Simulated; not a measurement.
Al8As8H (cell with a defect)

Input file:

```
crystal:
  lattice:
    - [0.0, 0.0, -6.6411715134]
    - [8.0833077205, 0.0, 0.0]
    - [-4.0416538602, -7.0003498325, 0.0]
  atoms:
    - { symbol: Al, position: [0.9993048796, 0.8333333333, 0.1666666667], spin: 0.1 }
    - { symbol: Al, position: [0.9993048796, 0.3333333333, 0.1666666667], spin: 0.1 }
    - { symbol: Al, position: [0.9993048796, 0.8333333333, 0.6666666667], spin: 0.1 }
    - { symbol: Al, position: [0.9993048796, 0.3333333333, 0.6666666667] }
    - { symbol: Al, position: [0.4993048796, 0.1666666667, 0.3333333333] }
    - { symbol: Al, position: [0.4993048796, 0.6666666667, 0.3333333333] }
    - { symbol: Al, position: [0.4993048796, 0.1666666667, 0.8333333333] }
    - { symbol: Al, position: [0.4993048796, 0.6666666667, 0.8333333333] }
    - { symbol: As, position: [0.6246951204, 0.8333333333, 0.1666666667], spin: 0.1 }
    - { symbol: As, position: [0.6246951204, 0.3333333333, 0.1666666667], spin: 0.1 }
    - { symbol: As, position: [0.6246951204, 0.8333333333, 0.6666666667], spin: 0.1 }
    - { symbol: As, position: [0.6246951204, 0.3333333333, 0.6666666667] }
    - { symbol: As, position: [0.1246951204, 0.1666666667, 0.3333333333], spin: 0.1 }
    - { symbol: As, position: [0.1246951204, 0.6666666667, 0.3333333333] }
    - { symbol: As, position: [0.1246951204, 0.1666666667, 0.8333333333], spin: 0.1 }
    - { symbol: As, position: [0.1246951204, 0.6666666667, 0.8333333333], spin: 0.1 }
    - { symbol: H, position: [0.8214285714, 0.0, 0.0], spin: 0.1 }
  host:
    lattice:
      - [4.0416538602, 0.0, 0.0]
      - [-2.0208269301, 3.5001749163, 0.0]
      - [0.0, 0.0, 6.6411715134]
    atoms:
      - { symbol: Al, position: [0.3333333333, 0.6666666667, 0.0006951204] }
      - { symbol: Al, position: [0.6666666667, 0.3333333333, 0.5006951204] }
      - { symbol: As, position: [0.3333333333, 0.6666666667, 0.3753048796] }
      - { symbol: As, position: [0.6666666667, 0.3333333333, 0.8753048796] }
basis:
  ecutwfc: 420
  xc_grid: 2
kpoints:
  mp_grid: { grid: [3, 3, 3], shift: [0.0, 0.0, 0.0] }
hamiltonian:
  xc: pbe
scf:
  occupations: { method: gaussian, width: 0.01 }
output:
  forces: true
  stress: false
  eigenvalues: true
  populations: true
  charged_corrections:
    defect_position: [0.82142857, 0.0, 0.0]
    epsilon: [[11.2462, 0.0, 0.0], [0.0, 11.2462, 0.0], [0.0, 0.0, 12.0316]]
  write_density: true
  write_potential: true
  elf: true
  volumetric_format: npy
magnetization:
  spin_polarized: true
relax:
  adjacent_minimum: "off"
  f_tol: 0.025
  max_steps: 45
```

Launched as:

```sh
dft run input.yaml --threads 4 --pin off --max-ram 10240MiB --backend cpu --events-out ev --progress --plain --runs-dir out
```

The fields are those of the run's last geometry, not of the input's.

Spin-polarised.

These are results of an electronic-structure code, DFT PBE, scalar-relativistic, plane waves, PAW, not measurements.

The density is the valence pseudo-density of a PAW calculation; it isn't the true density close to the nuclei.

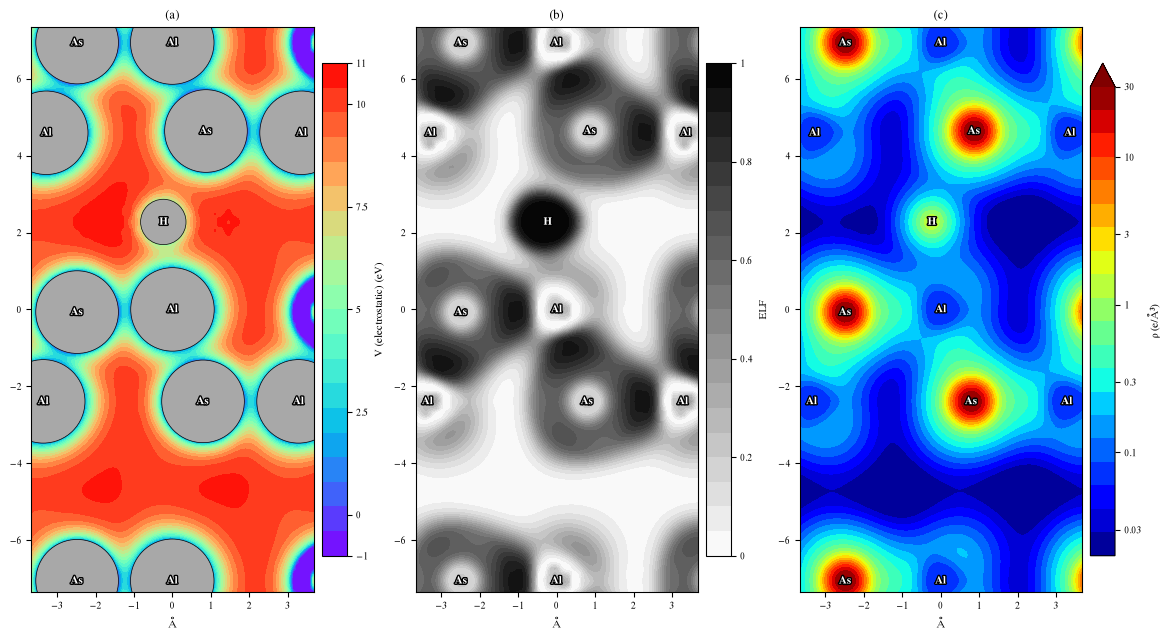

Figure 1. (a) electrostatic potential energy of an electron; (b) ELF; (c) valence pseudo-density on the (011) plane of the calculation cell. Grey discs cover the atomic cores in the potential map.

Q: What does the map show?

A:
- Atoms in the plane: Al, As and H.
- Al–H (2.29 Å): the density is about 0.16 e/Å³ at the midpoint; the ELF climbs to about 1 towards the hydrogen.
- Al–As (2.46 Å): ρ is about 0.47 e/Å³ halfway; the ELF peaks at about 0.90 between the atoms.
- Al–As (2.52 Å): the density is about 0.43 e/Å³ at the midpoint; the ELF peaks at about 0.90 between the atoms.
- Between the atoms the lowest density in this plane is 0.01 e/Å³.
- Outside the cores the potential energy rises away from the atoms and is highest about 1.5 Å from the nearest atoms; its zero is arbitrary.

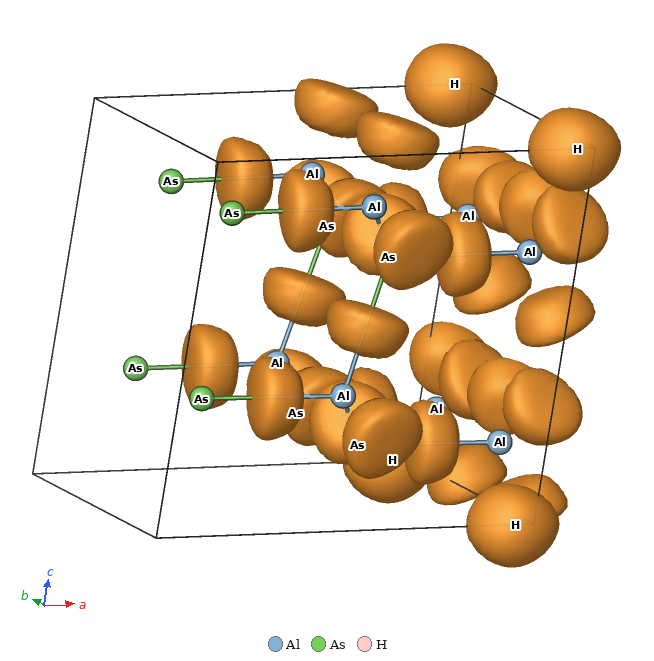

Figure 2. Isosurface of the ELF at 0.75 (orange), seen slightly off an axis. Only the valence region is drawn (cores and ρ < 0.01 e/Å³ removed). Sticks mark near contacts.

Q: Describe the localisation domains.

A: The ELF exceeds this value in 32 regions between bonded Al–As atoms and one region around a hydrogen nucleus, counted in one cell of 17 atoms. Any copies at cell faces, edges or corners count once.

Q: Does the calculation give a band gap?

A: It has no gap at the Fermi level in this calculation.

Timing: the PBE relaxation behind this (17 atoms in its input) took 6 min of wall time on 4 threads of Intel Xeon at 2.5 GHz (Skylake/Cascade Lake), with a peak memory of 1.2 GiB. The machine was shared with other jobs. The program was a development build.
